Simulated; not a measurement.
# Two runs on BaHI

System: BaHI (P4/nmm, 6 atoms in the cell).
Method of the first run: DFT, PBE, all-electron PAW with datasets made for the crystal, scalar-relativistic, no spin polarisation.

The structure derives from a Materials Project entry. Text and figures count atoms from 1; the logs count them from 0 in places.

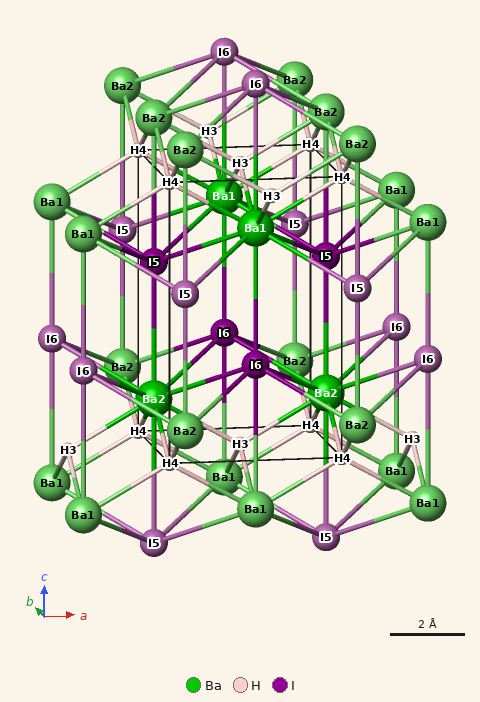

Fig. 1: The input geometry (ball-and-stick view of the cell of the calculation, seen slightly off an axis; neighbours outside the cell are drawn fainter; atoms are numbered from 1 in the order of the input).

**Input, the first run**
```yaml
crystal:
  lattice:
    - [4.77580877, 0.0, 0.0]
    - [0.0, 4.77580877, 0.0]
    - [0.0, 0.0, 7.80022709]
  atoms:
    - { symbol: Ba, position: [0.5, 0.0, 0.8268958] }
    - { symbol: Ba, position: [0.0, 0.5, 0.1731042] }
    - { symbol: H, position: [0.5, 0.5, 0.0] }
    - { symbol: H, position: [0.0, 0.0, 0.0] }
    - { symbol: I, position: [0.0, 0.5, 0.659566] }
    - { symbol: I, position: [0.5, 0.0, 0.340434] }
kpoints:
  mp_grid: { grid: [4, 4, 3] }
  band_path:
    path:
      - [0.0, 0.0, 0.0]
      - [0.0, 0.5, 0.0]
      - [0.5, 0.5, 0.0]
      - [0.0, 0.0, 0.0]
      - [0.0, 0.0, 0.5]
      - [0.0, 0.5, 0.5]
      - [0.5, 0.5, 0.5]
      - [0.0, 0.0, 0.5]
      - [0.0, 0.5, 0.0]
    npoints: 8
scf:
  occupations: { method: fermi_dirac, width: 0.02 }
hamiltonian:
  xc: pbe
  pseudopotentials: { kind: all_electron, datasets: crystal }
output:
  forces: true
  stress: true
  eigenvalues: true
  efg: { contact_densities: true }
```

Launched with:
```bash
dft run input.yaml --threads 2 --pin off --max-ram 6144MiB --backend cpu --events-out ev --progress --plain --runs-dir out
```

Hardware: 2 threads of Intel Xeon @ 2.50GHz (Skylake/Cascade Lake), 189 GiB of memory available, shared host.

**Output, shortened to warnings, some set-up lines, iterations and results (the first run)**
```
Basis set: ecut = 220 eV, 1295 PW (Γ), exchange–correlation on 48×48×80 points (8 copies of the dense FFT grid, shifted against one another)
Symmetry: 16 space group operations
k-points: 12 of 48
Initial density: superposition of atomic densities (neutral atoms: chi_scale 0, normalization atom)
[...]
SCF iter   1: F=—  HF=-830068.773216 eV  |F-HF|=—  |Δ(HF+E_count)|=         —  Δρ=3.36e-2  dr2=4.04e0  ethr=1.11e-2  ⟨swp⟩=5.1  Hψ=1824  notcnv=0
SCF iter   2: F=—  HF=-830067.629520 eV  |F-HF|=—  |Δ(HF+E_count)|=    1.14e0  Δρ=1.44e-2  dr2=7.10e-1  ethr=1.11e-2  ⟨swp⟩=3.8  Hψ=692  notcnv=0  defer=2
SCF iter   3: F=—  HF=-830067.494750 eV  |F-HF|=—  |Δ(HF+E_count)|=   1.35e-1  Δρ=3.44e-3  dr2=2.44e-2  ethr=6.25e-5  ⟨swp⟩=5.2  Hψ=1805  notcnv=0  defer=14
SCF iter   4: F=—  HF=-830067.503591 eV  |F-HF|=—  |Δ(HF+E_count)|=   8.84e-3  Δρ=1.73e-3  dr2=6.71e-3  ethr=6.25e-5  ⟨swp⟩=3.0  Hψ=602  notcnv=0  defer=11
SCF iter   5: F=—  HF=-830067.508741 eV  |F-HF|=—  |Δ(HF+E_count)|=   5.15e-3  Δρ=3.62e-4  dr2=3.26e-4  ethr=1.86e-5  ⟨swp⟩=4.1  Hψ=893  notcnv=0  defer=17
SCF iter   6: F=—  HF=-830067.509122 eV  |F-HF|=—  |Δ(HF+E_count)|=   3.81e-4  Δρ=1.39e-4  dr2=4.06e-5  ethr=9.05e-7  ⟨swp⟩=4.4  Hψ=796  notcnv=0  defer=10
SCF iter   7: F=—  HF=-830067.509105 eV  |F-HF|=—  |Δ(HF+E_count)|=   1.66e-5  Δρ=4.05e-5  dr2=2.84e-6  ethr=1.13e-7  ⟨swp⟩=3.4  Hψ=694  notcnv=0  defer=9
SCF iter   8: F=—  HF=-830067.509105 eV  |F-HF|=—  |Δ(HF+E_count)|=   3.37e-7  Δρ=1.09e-5  dr2=3.11e-7  ethr=7.88e-9  ⟨swp⟩=3.4  Hψ=605  notcnv=0  defer=5
SCF iter   9: F=-830067.509106 eV  HF=-830067.509106 eV  |F-HF|=1.51e-8  |Δ(HF+E_count)|=   6.09e-7  Δρ=4.23e-6  dr2=4.25e-8  ethr=8.63e-10  ⟨swp⟩=4.0  Hψ=714  notcnv=0  …
SCF 1 converged in 9 iterations: F = -830067.509107 eV  dr2 = 4.25e-8
  Residual-converged pass: ⟨swp⟩=5.0  Hψ=989  notcnv=0  max |occ|·‖R‖ = 6.3e-6 eV (tolerance 6.7e-6 eV)  dr2=4.65e-8  dr2_onsite=1.94e-8  max |Δocc| = 0.0e0
NSCF: frozen V_eff on 65 k-points
SCF converged after 9 iterations
Free energy (F): -830067.509107 eV
Harris-Foulkes:  -830067.509107 eV  (|F-HF|=1.51e-8)
Internal energy: -830067.509107 eV  (E = F + TS)
E sigma→0 (E₀):  -830067.509107 eV
Past the cutoff: the bands carry plane waves up to 1.75 times it, of which those up to 1.5 times it add -0.000103 eV an atom, each by itself; the spheres take 0.000027 eV an atom off the energy for waves past 1.75 times it
By the cutoff:   a pressure is off by up to 0.004 GPa (1.2 times the spheres' own share and the shells' term, over an atom's volume, and 0.004 GPa: a bound that held against runs at twice the plane waves)
Past the cutoffs: a stress includes 0.0007 GPa for waves and charges beyond them, in addition to the slope of what the spheres take
In the spheres:  the bands' charges fall short by 1.4e-6 e at most (sound up to 1e-3), those of shells solved beside the bands by 1.2e-7 e (sound up to 5e-4)
Fermi energy:    9.423698 eV
--- Per-component energies (eV) ---
  E_band       = -31.679920
  E_kinetic    = 660.122885
  E_local      = -4266.829590  (includes V_loc(G=0)·N_el)
  E_nonlocal   = -92.119028
  E_hartree    = 1963.928240
  E_xc         = -519.507980
  E_vxc        = -632.762925  (∫ρ·V_xc dr)
  E_paw        = -836367.704637  (= ΣΔE_a)
  E_vpaw       = -12669.377177  (= ΣTr[D̂ρ^β])
  E_ewald      = -4486.828057
  E_smearing   = -0.000000  (= −TS)
  E_closure    = 13041.429060  (closes the sum)
  Σ components = -830067.509107   (vs F -830067.509107, Δ=0.00e0)
  The terms above E_closure are by the made datasets' own strengths, without shells solved beside the bands.
--- Forces (eV/Å), atoms counted from 1 ---
  atom   1  Ba     0.00000000     0.00000000     0.05797793
  atom   2  Ba     0.00000000     0.00000000    -0.05797793
  atom   3  H      0.00000000     0.00000000     0.00000000
  atom   4  H      0.00000000     0.00000000     0.00000000
  atom   5  I      0.00000000     0.00000000     0.03032036
  atom   6  I      0.00000000     0.00000000    -0.03032036
  max |Σ_I F_I| component: 3.47e-18 eV/Å
--- Stress (GPa, compression-positive) ---
       -0.372595       0.000000       0.000000
        0.000000      -0.372595       0.000000
        0.000000       0.000000      -0.019562
  P = ⅓ Tr σ = -0.2549 GPa (-2.549 kbar)
  It holds what live shells' own plane waves past their cutoff add
--- PAW observables at the nuclei: V_zz in 10²¹ V/m², potentials from the cell's mean, atoms counted from 1 ---
  atom   1  Ba V_zz =    +4.240114   η = 0.0000   by run symmetry: allowed
[...]
```

For the second run the input was changed thus:
```diff
-  mp_grid: { grid: [4, 4, 3] }
+  mp_grid: { grid: [2, 2, 2] }
-  occupations: { method: fermi_dirac, width: 0.02 }
+  occupations: { method: cold, width: 0.025 }
+  mixing: { algorithm: msr1, beta: 0.2, ndim: 16 }
```

Predict how the results change.

The free energy of the second run is 20.0 meV per atom higher, the joint effect of these numerical settings. The gap on the mesh goes from 3.04 to 2.80 eV. The pressure goes from −0.25 to 0.04 GPa. The SCF takes 10 iterations against 9. The irreducible k-points go from 12 to 6.

**Output, shortened to warnings, some set-up lines, iterations and results (the second run)**
```
Basis set: ecut = 220 eV, 1295 PW (Γ), exchange–correlation on 48×48×80 points (8 copies of the dense FFT grid, shifted against one another)
Symmetry: 16 space group operations
k-points: 6 of 8
Initial density: superposition of atomic densities (neutral atoms: chi_scale 0, normalization atom)
[...]
SCF iter   1: F=—  HF=-830068.627248 eV  |F-HF|=—  |Δ(HF+E_count)|=         —  Δρ=3.36e-2  dr2=3.98e0  ethr=1.10e-2  ⟨swp⟩=6.5  Hψ=904  notcnv=0
SCF iter   2: F=—  HF=-830068.051961 eV  |F-HF|=—  |Δ(HF+E_count)|=   5.75e-1  S|Δr|=    0.00e0  Δρ=2.61e-2  dr2=2.40e0  ethr=1.10e-2  ⟨swp⟩=3.3  Hψ=305  notcnv=0
SCF iter   3: F=—  HF=-830067.375633 eV  |F-HF|=—  |Δ(HF+E_count)|=   6.76e-1  S|Δr|=    0.00e0  Δρ=4.54e-3  dr2=5.12e-2  ethr=1.07e-4  ⟨swp⟩=6.5  Hψ=955  notcnv=0  defer=3
SCF iter   4: F=—  HF=-830067.387257 eV  |F-HF|=—  |Δ(HF+E_count)|=   1.16e-2  S|Δr|=    0.00e0  Δρ=1.83e-3  dr2=1.61e-2  ethr=7.51e-5  ⟨swp⟩=5.7  Hψ=472  notcnv=0  defer=2
SCF iter   5: F=—  HF=-830067.388289 eV  |F-HF|=—  |Δ(HF+E_count)|=   1.03e-3  S|Δr|=    0.00e0  Δρ=6.05e-4  dr2=1.20e-3  ethr=2.36e-5  ⟨swp⟩=5.0  Hψ=478  notcnv=0  defer=2
SCF iter   6: F=—  HF=-830067.388759 eV  |F-HF|=—  |Δ(HF+E_count)|=   4.70e-4  S|Δr|=    0.00e0  Δρ=2.10e-4  dr2=1.28e-4  ethr=1.75e-6  ⟨swp⟩=4.0  Hψ=350  notcnv=0
SCF iter   7: F=—  HF=-830067.388880 eV  |F-HF|=—  |Δ(HF+E_count)|=   1.20e-4  S|Δr|=    0.00e0  Δρ=5.13e-5  dr2=5.70e-6  ethr=1.88e-7  ⟨swp⟩=3.8  Hψ=372  notcnv=0
SCF iter   8: F=—  HF=-830067.388853 eV  |F-HF|=—  |Δ(HF+E_count)|=   2.63e-5  S|Δr|=    0.00e0  Δρ=1.77e-5  dr2=6.02e-7  ethr=8.36e-9  ⟨swp⟩=4.0  Hψ=386  notcnv=0
SCF iter   9: F=—  HF=-830067.388854 eV  |F-HF|=—  |Δ(HF+E_count)|=   7.60e-7  S|Δr|=    0.00e0  Δρ=4.35e-6  dr2=4.83e-8  ethr=8.83e-10  ⟨swp⟩=3.2  Hψ=341  notcnv=0
SCF iter  10: F=-830067.388861 eV  HF=-830067.388861 eV  |F-HF|=9.09e-8  |Δ(HF+E_count)|=   7.23e-6  S|Δr|=    0.00e0  Δρ=1.43e-5  dr2=7.01e-8  ethr=7.08e-11  ⟨swp⟩=4.0  …
SCF 1 converged in 10 iterations: F = -830067.388861 eV  dr2 = 7.01e-8
  Residual-converged pass: ⟨swp⟩=3.7  Hψ=297  notcnv=0  max |occ|·‖R‖ = 6.6e-6 eV (tolerance 6.7e-6 eV)  dr2=7.02e-8  dr2_onsite=3.32e-9  max |Δocc| = 0.0e0
NSCF: frozen V_eff on 65 k-points
SCF converged after 10 iterations
Stability not checked: this state was not tested for a lower state beside it, because cold or Methfessel-Paxton smearing, or corrected tetrahedra, fill the levels in a way that the test cannot read (fill_not_monotonic; see scf.lower_state_search)
Free energy (F): -830067.388861 eV
Harris-Foulkes:  -830067.388861 eV  (|F-HF|=9.09e-8)
Internal energy: -830067.388861 eV  (E = F + TS)
E sigma→0 (E₀):  -830067.388861 eV
Past the cutoff: the bands carry plane waves up to 1.75 times it, of which those up to 1.5 times it add -0.000105 eV an atom, each by itself; the spheres take 0.000027 eV an atom off the energy for waves past 1.75 times it
By the cutoff:   a pressure is off by up to 0.004 GPa (1.2 times the spheres' own share and the shells' term, over an atom's volume, and 0.004 GPa: a bound that held against runs at twice the plane waves)
Past the cutoffs: a stress includes 0.0007 GPa for waves and charges beyond them, in addition to the slope of what the spheres take
In the spheres:  the bands' charges fall short by 2.5e-6 e at most (sound up to 1e-3), those of shells solved beside the bands by 1.2e-7 e (sound up to 5e-4)
Fermi energy:    9.490025 eV
Step filling:    the computed levels leave a gap of 2.8037 eV = 112.1 smearing widths at the electron count; against every level under it full and every level over it empty, smearing changes F+E_penalty+E_count by +0.00e0 meV and its σ→0 estimate by +0.00e0 meV
--- Per-component energies (eV) ---
  E_band       = -31.382734
  E_kinetic    = 660.508678
  E_local      = -4268.583289  (includes V_loc(G=0)·N_el)
  E_nonlocal   = -92.075789
  E_hartree    = 1965.541373
  E_xc         = -519.597440
  E_vxc        = -632.873611  (∫ρ·V_xc dr)
  E_paw        = -836366.876244  (= ΣΔE_a)
  E_vpaw       = -12669.964089  (= ΣTr[D̂ρ^β])
  E_ewald      = -4486.828057
  E_smearing   = -0.000000  (= −TS)
  E_closure    = 13040.521907  (closes the sum)
  Σ components = -830067.388861   (vs F -830067.388861, Δ=0.00e0)
  The terms above E_closure are by the made datasets' own strengths, without shells solved beside the bands.
--- Forces (eV/Å), atoms counted from 1 ---
  atom   1  Ba    -0.00000000     0.00000000     0.01403574
  atom   2  Ba    -0.00000000    -0.00000000    -0.01403574
  atom   3  H      0.00000000    -0.00000000    -0.00000000
  atom   4  H      0.00000000     0.00000000     0.00000000
  atom   5  I      0.00000000     0.00000000     0.05465751
  atom   6  I      0.00000000     0.00000000    -0.05465751
[...]
```

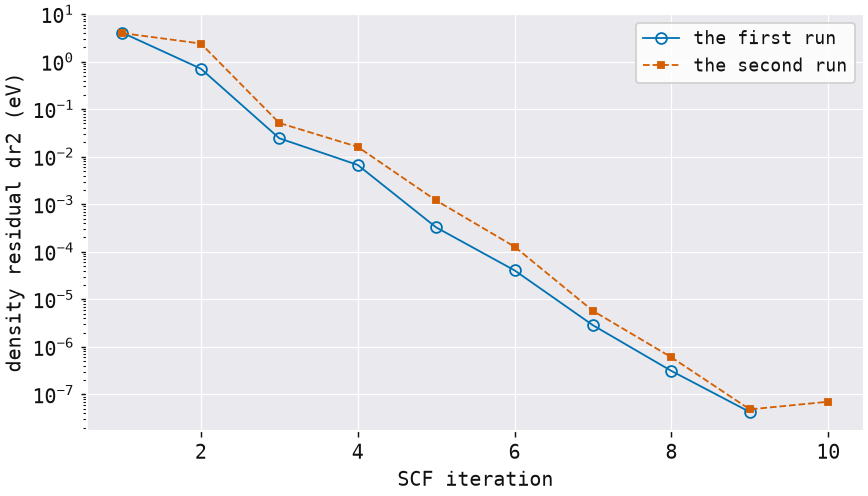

Fig. 2: Convergence of the two runs: density residual dr2 against the SCF iteration. The first run takes 9 iterations in all, and the second run takes 10.

**The two runs side by side**

```csv
quantity,the first run,the second run
outcome,converged,converged
free energy per atom (eV),−138344.5849,−138344.5648
gap on the mesh (eV),3.04,2.80
pressure (GPa),−0.25,0.04
largest force (eV/Å),0.058,0.055
SCF iterations,9,10
irreducible k-points,12,6
plane waves at Γ,1295,1295
wall time (shared host),1.8 min,96 s
```

For both runs: Warnings: the field gradients leave out spin–orbit coupling. For the second run: These settings are looser than, or depart from, a standard set-up, so the numbers are not reference values for this system.
